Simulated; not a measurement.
## Two runs on CuO

System: CuO (4 atoms in the cell).
Method of run A: DFT r2SCAN, scalar-relativistic, plane waves, PAW, spin-polarised.

The structure derives from a Materials Project entry. Text and figures count atoms from 1; the logs count them from 0 in places.

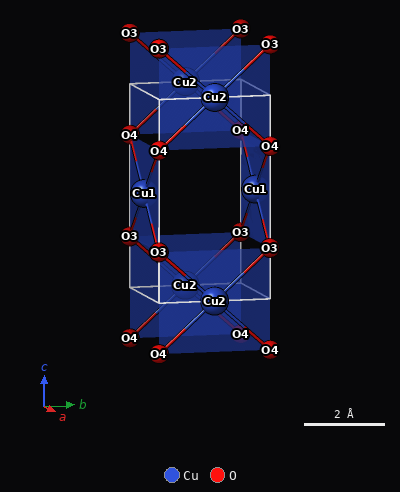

Figure 1. The input geometry (polyhedral view of the cell of the calculation, seen slightly off an axis; polyhedra are completed across the faces of the cell; atoms are numbered from 1 in the order of the input). An atom can appear more than once, as a periodic image.

**Input file, run A**
```yaml
crystal:
  lattice:
    - [2.8795009639, 0.0, 0.0]
    - [0.039072758, 2.8792794796, 0.0]
    - [0.0174953863, 0.0172449008, 5.1763391994]
  atoms:
    - { symbol: Cu, position: [0.5, 0.0, 0.5], spin: -0.61 }
    - { symbol: Cu, position: [0.0, 0.5, 0.0], spin: 0.61 }
    - { symbol: O, position: [0.00157603, 0.99832822, 0.2501129] }
    - { symbol: O, position: [0.99842397, 0.00167178, 0.7498871] }
basis:
  ecutwfc: 500
kpoints:
  mp_grid: { grid: [14, 14, 8] }
hamiltonian:
  xc: r2scan
scf:
  occupations: { method: gaussian, width: 0.1 }
output:
  forces: true
  stress: true
  eigenvalues: true
  populations: true
  write_density: true
  write_potential: true
  elf: true
  volumetric_format: npy
magnetization:
  spin_polarized: true
```

Launched with:
```bash
dft run input.yaml --threads 1 --pin off --max-ram 2560MiB --backend cpu --events-out ev --progress --plain --runs-dir out
```

Hardware: 1 thread of Intel Xeon @ 2.50GHz (Skylake/Cascade Lake), 192 GiB of memory available, shared host.

**Output, shortened to warnings, some set-up lines, iterations and results (run A)**
```
Basis set: ecut = 500 eV, 1087 PW (Γ), exchange–correlation on 96×96×160 points (64 copies of the dense FFT grid, shifted against one another)
Symmetry: 2 space group operations
k-points: 788 of 1568
Initial density: superposition of atomic densities (chi_scale 0.1, normalization cell, long waves kept (reshape's long-wave potential 0.00 eV rms))
[...]
SCF iter   1: F=—  HF=-14396.628296 eV  |F-HF|=—  |Δ(HF+E_count)|=         —  Δρ=4.91e-2 (↑4.87e-2 ↓4.91e-2)  dr2=4.20e-1  dr2_τ=2.26e-2  dr2_m=6.50e-1  M=-0.000 μB …
SCF iter   2: F=—  HF=-14396.925936 eV  |F-HF|=—  |Δ(HF+E_count)|=   2.98e-1  Δρ=3.26e-2 (↑3.26e-2 ↓3.24e-2)  dr2=2.17e-1  dr2_τ=7.33e-3  dr2_m=2.41e-1  M=0.001 μB ∫|m|=0.581 …
SCF iter   3: F=—  HF=-14397.092932 eV  |F-HF|=—  |Δ(HF+E_count)|=   1.67e-1  Δρ=2.34e-2 (↑2.32e-2 ↓2.34e-2)  dr2=1.56e-1  dr2_τ=3.93e-3  dr2_m=9.78e-2  M=0.001 μB ∫|m|=0.633 …
SCF iter   4: F=—  HF=-14397.327106 eV  |F-HF|=—  |Δ(HF+E_count)|=   2.34e-1  Δρ=1.33e-2 (↑1.12e-2 ↓1.33e-2)  dr2=7.41e-2  dr2_τ=7.91e-4  dr2_m=2.65e-2  M=0.005 μB ∫|m|=0.829 …
SCF iter   5: F=—  HF=-14397.339290 eV  |F-HF|=—  |Δ(HF+E_count)|=   1.22e-2  Δρ=1.24e-2 (↑1.24e-2 ↓1.07e-2)  dr2=5.42e-2  dr2_τ=7.12e-4  dr2_m=2.78e-2  M=0.000 μB ∫|m|=0.897 …
[... 9 lines ...]
SCF iter  15: F=—  HF=-14397.457318 eV  |F-HF|=—  |Δ(HF+E_count)|=   8.24e-7  Δρ=6.24e-5 (↑6.24e-5 ↓5.46e-5)  dr2=4.63e-7  dr2_τ=9.52e-9  dr2_m=1.18e-6  M=0.000 μB ∫|m|=1.546 …
SCF iter  16: F=—  HF=-14397.457320 eV  |F-HF|=—  |Δ(HF+E_count)|=   1.72e-6  Δρ=1.87e-5 (↑1.87e-5 ↓1.75e-5)  dr2=3.19e-7  dr2_τ=1.36e-9  dr2_m=1.02e-8  M=0.000 μB ∫|m|=1.545 …
SCF iter  17: F=—  HF=-14397.457320 eV  |F-HF|=—  |Δ(HF+E_count)|=   1.00e-7  Δρ=1.20e-5 (↑1.20e-5 ↓1.19e-5)  dr2=1.50e-7  dr2_τ=5.54e-10  dr2_m=4.95e-9  M=0.000 μB …
SCF iter  18: F=-14397.457320 eV  HF=-14397.457320 eV  |F-HF|=1.49e-8  |Δ(HF+E_count)|=   3.50e-9  Δρ=3.93e-6 (↑3.93e-6 ↓3.24e-6)  dr2=1.00e-8  dr2_τ=1.29e-10  dr2_m=9.67e-10 …
SCF 1 converged in 18 iterations: F = -14397.457320 eV  dr2 = 1.00e-8
this state was not tested for a lower state beside it, because the mixer in use, unlike msr1, does not test its closes by its own steps (another_mixer; see scf.mixing.algorithm and scf.lower_state_search)
SCF converged after 18 iterations
Magnetization: 0.0004 μB (25.0002 up, 24.9998 down)
Absolute magnetization: 1.5344 μB (∫|ρ↑−ρ↓|, with the PAW one-centre terms)
Spin contamination: 0.8255 ħ² per cell (⟨S²⟩ above its minimum at these occupations)
Per-site moments (μB) at R_I (Å): [(-0.5569019610475106, 0.7983571883277322), (0.5570611391743258, 0.7986000271989621), (0.00023454213424457912, 0.7983571883277322), (0.0002345421342447211, 0.7983571883277323)]
Free energy (F): -14397.457320 eV
Harris-Foulkes:  -14397.457320 eV  (|F-HF|=1.49e-8)
Internal energy: -14397.454753 eV  (E = F + TS)
E sigma→0 (E₀):  -14397.456036 eV
Entropy (-TS):   -0.002567 eV (-0.642 meV/atom)
Fermi energy:    11.256046 eV
--- Per-component energies (eV) ---
  E_band       = -976.726312
  E_kinetic    = 943.474032
  E_local      = -10033.497937  (includes V_loc(G=0)·N_el)
  E_nonlocal   = 879.792314
  E_hartree    = 4347.462721
  E_xc         = -312.030989
  E_vxc        = -456.028569  (∫ρ·V_xc dr)
  E_paw        = -3666.292956  (= ΣΔE_a)
  E_vpaw       = -1035.812976  (= ΣTr[D̂ρ^β])
  E_aug_tail   = 0.002356  (compensation charges beyond the density's cutoff)
  E_vtau       = 30.424450  (kinetic-family band-sum trace: ∫τ·v_τ [+ j·A + Jᵃ·Aᵃ] dr)
  E_ewald      = -6555.698196
  E_core_change = -0.666098  (= ΣΔE_core)
  E_smearing   = -0.002567  (= −TS)
  E_closure    = -0.000000  (closes the sum)
  Σ components = -14397.457320   (vs F -14397.457320, Δ=0.00e0)
--- Forces (eV/Å), atoms counted from 1 ---
  atom   1  Cu     0.00000000     0.00000000     0.00000000
  atom   2  Cu     0.00000000     0.00000000     0.00000000
  atom   3  O     -0.00205600     0.00359252    -0.01335097
  atom   4  O      0.00205600    -0.00359252     0.01335097
  max |Σ_I F_I| component: 0.00e0 eV/Å
--- Stress (GPa, compression-positive) ---
       -0.062135      -0.028332       0.004499
       -0.028330      -0.125763       0.019576
        0.004495       0.019572      -0.350847
  P = ⅓ Tr σ = -0.1796 GPa (-1.796 kbar)
--- Löwdin populations: 4 sites ---
  site symbol       q [e]    m [muB]
     0     Cu     17.9035    -0.4877
     1     Cu     17.9041     0.4878
     2      O      6.9768     0.0002
     3      O      6.9768     0.0002
  spilling = 0.004776 (of n_electrons = 50.000000)
```

The input of run B differs as follows (lines with − go, lines with + come):
```diff
-    - { symbol: Cu, position: [0.5, 0.0, 0.5], spin: -0.61 }
-    - { symbol: Cu, position: [0.0, 0.5, 0.0], spin: 0.61 }
+    - { symbol: Cu, position: [0.5, 0.0, 0.5], spin: -1.0 }
+    - { symbol: Cu, position: [0.0, 0.5, 0.0], spin: 1.0 }
-  mp_grid: { grid: [14, 14, 8] }
+  mp_grid: { grid: [6, 6, 4] }
-  write_density: true
-  write_potential: true
-  elf: true
-  volumetric_format: npy
```

How does run B compare with run A?

With the same functional and potentials, run B lies 0.18 meV per atom higher (other lines of the input change too). The SCF takes 27 iterations against 18. The irreducible k-points go from 788 to 76. On the same kind of shared host run B took about 0.14 times as long.

**Output, shortened to warnings, some set-up lines, iterations and results (run B)**
```
Basis set: ecut = 500 eV, 1087 PW (Γ), exchange–correlation on 96×96×160 points (64 copies of the dense FFT grid, shifted against one another)
Symmetry: 2 space group operations
k-points: 76 of 144
Initial density: superposition of atomic densities (chi_scale 0.1, normalization cell, long waves kept (reshape's long-wave potential 0.00 eV rms))
[...]
SCF iter   1: F=—  HF=-14396.383238 eV  |F-HF|=—  |Δ(HF+E_count)|=         —  Δρ=7.30e-2 (↑7.26e-2 ↓7.30e-2)  dr2=3.74e-1  dr2_τ=3.67e-2  dr2_m=1.80e0  M=-0.001 μB ∫|m|=0.794 …
SCF iter   2: F=—  HF=-14396.831730 eV  |F-HF|=—  |Δ(HF+E_count)|=   4.48e-1  Δρ=4.85e-2 (↑4.85e-2 ↓4.82e-2)  dr2=2.38e-1  dr2_τ=1.04e-2  dr2_m=7.36e-1  M=0.001 μB ∫|m|=0.891 …
SCF iter   3: F=—  HF=-14397.066371 eV  |F-HF|=—  |Δ(HF+E_count)|=   2.35e-1  Δρ=3.42e-2 (↑3.40e-2 ↓3.42e-2)  dr2=1.78e-1  dr2_τ=5.82e-3  dr2_m=3.31e-1  M=-0.000 μB …
SCF iter   4: F=—  HF=-14397.323365 eV  |F-HF|=—  |Δ(HF+E_count)|=   2.57e-1  Δρ=1.88e-2 (↑1.88e-2 ↓1.61e-2)  dr2=2.85e-2  dr2_τ=1.68e-3  dr2_m=1.10e-1  M=0.009 μB ∫|m|=1.042 …
SCF iter   5: F=—  HF=-14397.360981 eV  |F-HF|=—  |Δ(HF+E_count)|=   3.76e-2  Δρ=1.12e-2 (↑1.09e-2 ↓1.12e-2)  dr2=2.40e-2  dr2_τ=7.72e-4  dr2_m=4.06e-2  M=0.004 μB ∫|m|=1.117 …
[... 18 lines ...]
SCF iter  24: F=—  HF=-14397.456580 eV  |F-HF|=—  |Δ(HF+E_count)|=   5.15e-6  Δρ=1.78e-5 (↑1.78e-5 ↓1.66e-5)  dr2=6.45e-8  dr2_τ=1.18e-9  dr2_m=8.18e-8  M=0.001 μB ∫|m|=1.538 …
SCF iter  25: F=—  HF=-14397.456584 eV  |F-HF|=—  |Δ(HF+E_count)|=   3.31e-6  Δρ=1.09e-5 (↑1.09e-5 ↓1.09e-5)  dr2=5.03e-8  dr2_τ=4.89e-10  dr2_m=3.13e-8  M=0.001 μB …
SCF iter  26: F=—  HF=-14397.456584 eV  |F-HF|=—  |Δ(HF+E_count)|=   7.27e-7  Δρ=7.15e-6 (↑6.87e-6 ↓7.15e-6)  dr2=1.45e-8  dr2_τ=2.73e-10  dr2_m=1.37e-8  M=0.001 μB …
SCF iter  27: F=-14397.456585 eV  HF=-14397.456585 eV  |F-HF|=4.49e-9  |Δ(HF+E_count)|=   2.75e-7  Δρ=2.20e-6 (↑2.00e-6 ↓2.20e-6)  dr2=2.76e-9  dr2_τ=2.90e-11  dr2_m=3.75e-10 …
SCF 1 converged in 27 iterations: F = -14397.456585 eV  dr2 = 2.76e-9
this state was not tested for a lower state beside it, because the mixer in use, unlike msr1, does not test its closes by its own steps (another_mixer; see scf.mixing.algorithm and scf.lower_state_search)
SCF converged after 27 iterations
Magnetization: 0.0005 μB (25.0003 up, 24.9997 down)
Absolute magnetization: 1.5255 μB (∫|ρ↑−ρ↓|, with the PAW one-centre terms)
Spin contamination: 0.8191 ħ² per cell (⟨S²⟩ above its minimum at these occupations)
Per-site moments (μB) at R_I (Å): [(-0.5543443364750097, 0.7983571883277322), (0.5545538813837013, 0.7986000271989621), (0.0002557828324160791, 0.7983571883277322), (0.00025578283241615724, 0.7983571883277323)]
Free energy (F): -14397.456585 eV
Harris-Foulkes:  -14397.456585 eV  (|F-HF|=4.49e-9)
Internal energy: -14397.453520 eV  (E = F + TS)
E sigma→0 (E₀):  -14397.455052 eV
Entropy (-TS):   -0.003065 eV (-0.766 meV/atom)
Fermi energy:    11.288545 eV
--- Per-component energies (eV) ---
  E_band       = -976.609818
  E_kinetic    = 943.486587
  E_local      = -10033.684012  (includes V_loc(G=0)·N_el)
  E_nonlocal   = 879.849011
  E_hartree    = 4347.624999
  E_xc         = -312.029398
  E_vxc        = -456.028935  (∫ρ·V_xc dr)
  E_paw        = -3666.338769  (= ΣΔE_a)
  E_vpaw       = -1035.915534  (= ΣTr[D̂ρ^β])
  E_aug_tail   = 0.002356  (compensation charges beyond the density's cutoff)
  E_vtau       = 30.425833  (kinetic-family band-sum trace: ∫τ·v_τ [+ j·A + Jᵃ·Aᵃ] dr)
  E_ewald      = -6555.698196
  E_core_change = -0.666098  (= ΣΔE_core)
  E_smearing   = -0.003065  (= −TS)
  E_closure    = -0.000000  (closes the sum)
  Σ components = -14397.456585   (vs F -14397.456585, Δ=0.00e0)
--- Forces (eV/Å), atoms counted from 1 ---
  atom   1  Cu     0.00000000     0.00000000     0.00000000
  atom   2  Cu     0.00000000     0.00000000     0.00000000
  atom   3  O     -0.00218176     0.00372455    -0.01319744
  atom   4  O      0.00218176    -0.00372455     0.01319744
  max |Σ_I F_I| component: 0.00e0 eV/Å
--- Stress (GPa, compression-positive) ---
       -0.022486      -0.027535       0.004499
       -0.027533      -0.084176       0.019430
        0.004499       0.019430      -0.384064
  P = ⅓ Tr σ = -0.1636 GPa (-1.636 kbar)
--- Löwdin populations: 4 sites ---
  site symbol       q [e]    m [muB]
     0     Cu     17.9042    -0.4858
     1     Cu     17.9048     0.4859
     2      O      6.9763     0.0002
     3      O      6.9763     0.0002
  spilling = 0.004767 (of n_electrons = 50.000000)
```

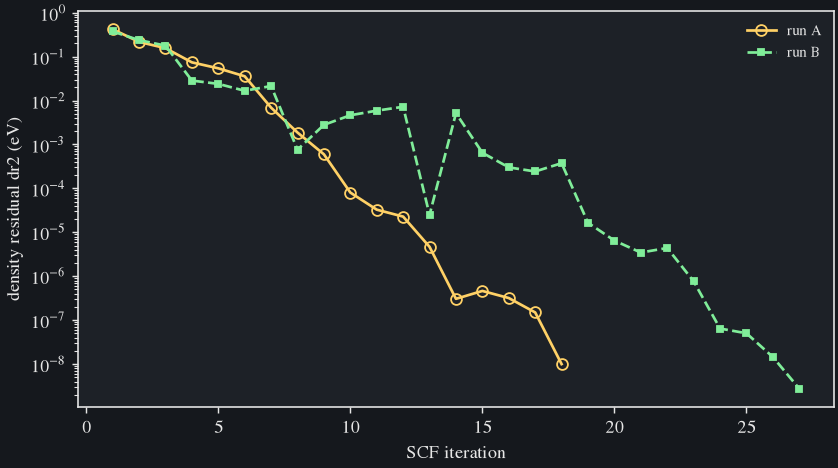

Figure 2. Convergence of the two runs: density residual dr2 against the SCF iteration. Run A takes 18 iterations in all, and run B takes 27.

**The two runs side by side**

```tsv
quantity	run A	run B
outcome	converged	converged
free energy per atom (eV)	−3599.3643	−3599.3641
energy per atom, smearing taken to zero (eV)	−3599.3640	−3599.3638
gap on the mesh (eV)	0.00	0.00
net moment of the cell (μB)	0.00	0.00
absolute moment of the cell (μB)	1.53	1.53
pressure (GPa)	−0.18	−0.16
largest force (eV/Å)	0.014	0.014
SCF iterations	18	27
irreducible k-points	788	76
plane waves at Γ	1087	1087
wall time (shared host)	8.8 min	75 s
```

For both runs: The electronic state found may not be the lowest one. Warnings: no lower state was ruled out.
